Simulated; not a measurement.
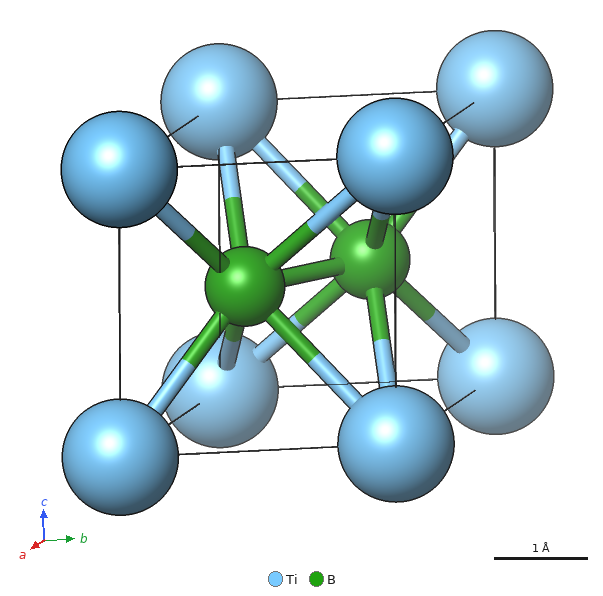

The crystal in a ball-and-stick representation, seen slightly off an axis. The unit cell is drawn as a box.

Cell dimensions are a = 3.03 Å, b = 3.02 Å, c = 3.23 Å, α = 89.79°, β = 89.43°, γ = 119.57°.

Question: What composition does the cell have?

Answer: TiB₂. The cell holds 1 Ti, 2 B, counting shared atoms by their share.

Question: How do the bonded atoms link up through the crystal?

Answer: The bonds build a three-dimensional framework.

Question: From which higher-symmetry structure does this one deviate slightly?

Answer: Strictly the space group is P-1 (No. 2, within 0.01 Å). It is a distorted form of a primitive hexagonal structure, space group P6/mmm (No. 191) within 0.25 Å: AlB₂ type.

Origin of the cell: a structure as deposited in the Crystallography Open Database. The cell was then strained or its atoms displaced on purpose. The program was used for an electronic-structure calculation on it.

Time and hardware: the run behind this (3 atoms in its input) took 2.8 min on one thread of Intel Xeon Platinum 8488C (Sapphire Rapids), with a peak memory of 2.5 GiB. The host was shared, and the program was a development build.
